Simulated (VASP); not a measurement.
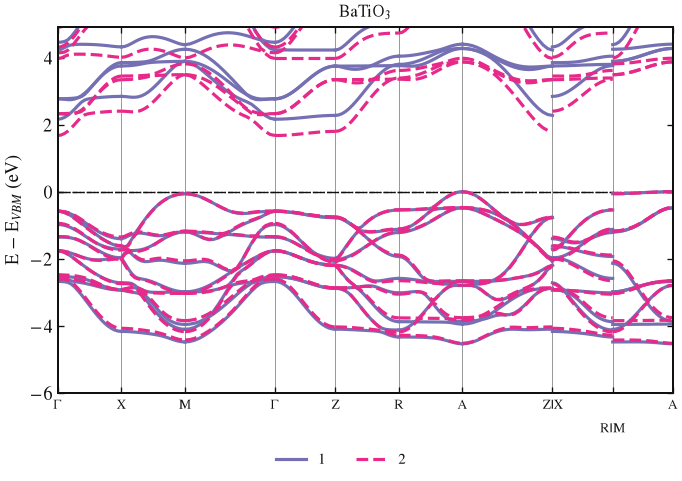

Band structures of BaTiO3, space group P4mm, 5 atoms in the cell (a = 3.997 Å, c = 4.219 Å (tetragonal axes)), by two methods on the same cell. Each is counted from its own valence-band top.

Which curve is which? The methods: r2SCAN, LDA.

Answer. 1 is r2SCAN; 2 is LDA. r2SCAN gives a gap of 2.16 eV along the path and LDA gives a gap of 1.68 eV along the path.

Settings. r2SCAN: VASP PAW PBE potentials, release 64 (Ba_sv, Ti_sv, O), no spin polarisation, no spin-orbit coupling, 8×8×8 k mesh, 450 eV cutoff, Gaussian smearing of 0.02 eV (VASP). LDA: VASP PAW LDA potentials, release 64 (Ba_sv, Ti_sv, O), no spin polarisation, no spin-orbit coupling, 8×8×8 k mesh, 450 eV cutoff, Gaussian smearing of 0.02 eV (VASP 6.6.1).

LDA, GGA and most meta-GGA functionals understate gaps. The cell was derived from a database entry in an earlier step, so it needn't be the measured one. r2SCAN: the PAW data sets were made with another functional.

Wall time of the runs with 5 atoms in the input: LDA band structure, 48 s; r2SCAN band structure, 2.8 min. They ran on 4 MPI ranks of Intel Xeon Platinum 8488C (Sapphire Rapids). Launch command: `mpirun -np 4 vasp_std > vasp.out`. This isn't a like-for-like benchmark. The hosts were shared with other jobs.
